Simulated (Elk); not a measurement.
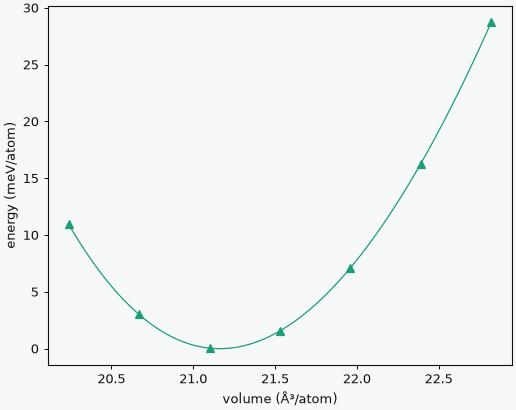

The picture above shows the energy against volume for As, space group R-3m (No. 166).

Cell as given: a = 4.131 Å, b = 4.131 Å, c = 4.131 Å, α = 54.17°, β = 54.17°, γ = 54.17°; 2 atoms.

Method: all-electron LAPW DFT, no spin polarisation; energies at scaled volumes of the given cell, shape and fractions fixed, counted from the fit's minimum, third-order Birch-Murnaghan fit (Elk 11.2.3 (patched build)). Level: LDA.

k mesh 9×9×9; occupations Fermi–Dirac; smearing width 0.05 eV; potentials APW+lo converged; program settings rgkmax 10.

Give the values behind the plot as a table.

| volume (Å³/atom) | energy (meV/atom) |
| --- | --- |
| 20.24 | 10.95 |
| 20.67 | 3.01 |
| 21.10 | 0.05 |
| 21.53 | 1.56 |
| 21.96 | 7.11 |
| 22.39 | 16.29 |
| 22.82 | 28.74 |

Keep in mind: the atomic fractions, and in a volume scan the shape, are frozen while scaling, which makes layered, chain and framework solids too stiff.

Run time: the LDA equation of state behind this (2 atoms in its input) took 20 min (wall time) on 2 threads of Arm Neoverse V1. Launch command: `OMP_NUM_THREADS=2 elk`. The host was shared with other jobs, which can slow a run.
